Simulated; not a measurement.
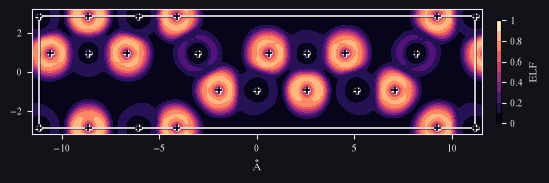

The electron localisation function on a plane through atoms (crosses mark nuclei in the plane).

Computed with an electronic-structure code, DFT r2SCAN, scalar-relativistic, plane waves, PAW.

Candidates:
A. Zn$_{2}$InGaO$_{5}$, a = 3.30 Å, b = 3.30 Å, c = 22.38 Å, α = 90.00°, β = 90.00°, γ = 120.00°. Space group P6₃/mmc; a structure from a database of computed crystals, not necessarily the ambient phase.
B. CaF$_{2}$, a = 5.44 Å, b = 5.44 Å, c = 5.44 Å, α = 90.00°, β = 90.00°, γ = 90.00°. Space group Fm-3m.

Which system is this?

Candidate A: Zn$_{2}$InGaO$_{5}$ on the (110) plane of the conventional cell, which holds Zn, In, Ga and O. Ga–O (1.90 Å): the ELF peaks at about 0.85 in the valence shell of O, 0.6 Å from its nucleus, and is about 0.35 at the midpoint. Zn–O (1.96 Å): the ELF peaks at about 0.85 in the valence shell of O, 0.6 Å from its nucleus, and is about 0.25 at the midpoint: no shared electron pair shows on this line.

Of two timed runs behind this (r2SCAN single point; inputs of 3 to 18 atoms), the shorter took 2.1 s of wall time and the longer 2 min, on 2 to 4 threads of Intel Xeon Platinum 8259CL (Skylake/Cascade Lake) or Intel Xeon Platinum 8488C (Sapphire Rapids). The hosts were shared with other jobs. The program was a development build.
